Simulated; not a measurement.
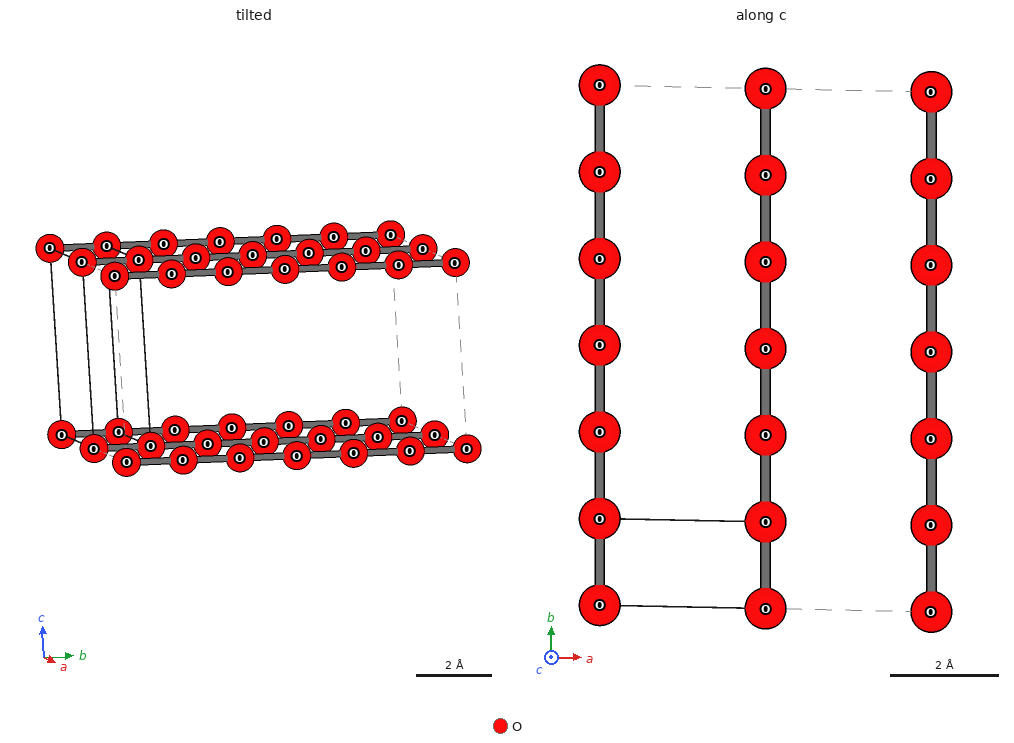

An orthographic ball-and-stick view of the structure, slightly off an axis and along the c axis. The unit cell (solid box) is repeated to 2×6×1 cells.

O, a = 3.16 Å, b = 1.61 Å, c = 5.07 Å, α = 89.65°, β = 103.06°, γ = 91.21°.

The numbers come from DFT PBEsol, scalar-relativistic, plane waves, PAW, using an energy cutoff of 420 eV, the zone sampled with 12×22×8 points, Gaussian smearing of 0.1 eV, no spin polarisation.

Question: Is the electronic structure metallic or gapped?

Answer: No gap: in this calculation bands cross the Fermi level.

Question: What is the computed pressure?

Answer: The computed pressure is -5.9 GPa (stretched: it would shrink). The stress isn't hydrostatic: its largest component is 17.7 GPa in size.

Provenance: a structure listed in the Materials Project. The cell was then strained or its atoms displaced on purpose. An electronic-structure calculation with the program was run on it.

At this level of theory the cell isn't at rest (stretched, at -6 GPa), so its distances can differ from those at equilibrium, the more so the softer the solid.

The PBEsol single point behind this needed 36 s of wall time on one thread (processor not recorded). Command: `dft run input.yaml --threads 1 --pin off --max-ram 1331MiB --backend cpu --events-out ev --progress --plain --runs-dir out`. The program was a development build.
